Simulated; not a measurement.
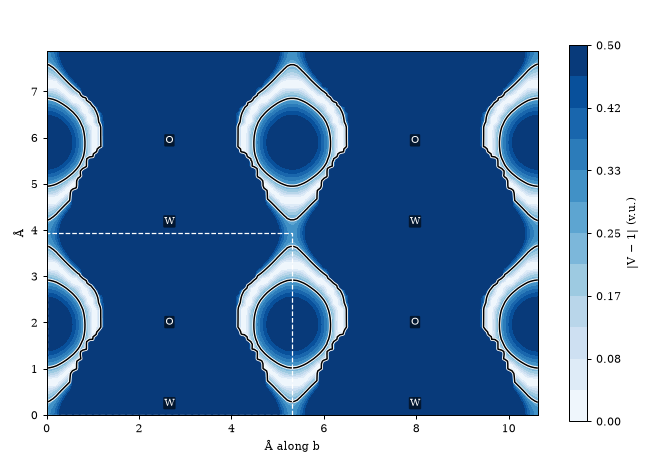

Bond-valence mismatch |V − 1| for Li+ in WO₃ (P4/nmm, No. 129) on the section x = 0.000 (parallel to b and c; the dashed line is one cell); the black line is the 0.25 v.u. contour, and values above the scale's top are cut off.

At each point the valence sum V of a Li+ ion is computed from the anions within 5 Å (s = exp((R0 − d)/b), R0 fitted to published crystal structures with b = 0.37 Å; R0: Li+–O 1.449 Å). Points too close to the other cations are excluded (2.1 Å from W). Li+ is a guest here, not part of the formula. This is an empirical screen for pathways, not an energy calculation.

The cell is taken from the end point of a relaxation with DFT PBEsol, scalar-relativistic, plane waves, PAW.

```
CELL_PARAMETERS angstrom
5.31465 0.00000 0.00000
0.00000 5.31465 0.00000
0.00000 0.00000 3.93293
ATOMIC_POSITIONS crystal
W 0.50000 0.00000 0.93558
W 0.00000 0.50000 0.06442
O 0.25000 0.75000 0.00000
O 0.75000 0.75000 0.00000
O 0.75000 0.25000 0.00000
O 0.25000 0.25000 0.00000
O 0.50000 0.00000 0.48942
O 0.00000 0.50000 0.51058
```

### In the whole crystal, how are the regions below 0.25 v.u. connected?

The regions form a two-dimensional network in layers parallel to (001).

### At which mismatch do paths open?

From a mismatch of about 0.20 v.u. the regions form a two-dimensional network in layers parallel to (001). From a mismatch of about 0.30 v.u. the regions form a three-dimensional network. These are grid estimates, good to about 0.1 v.u.

A run of the PBEsol cell relaxation behind this (8 atoms in its input) took 76 s of wall time on 2 threads of Arm Neoverse V1, with a peak memory of 0.57 GiB. Command: `dft run input.yaml --threads 2 --pin off --max-ram 5120MiB --backend cpu --events-out ev --progress --plain --runs-dir out`. The host was shared, so the time is rough. The program was a development build.
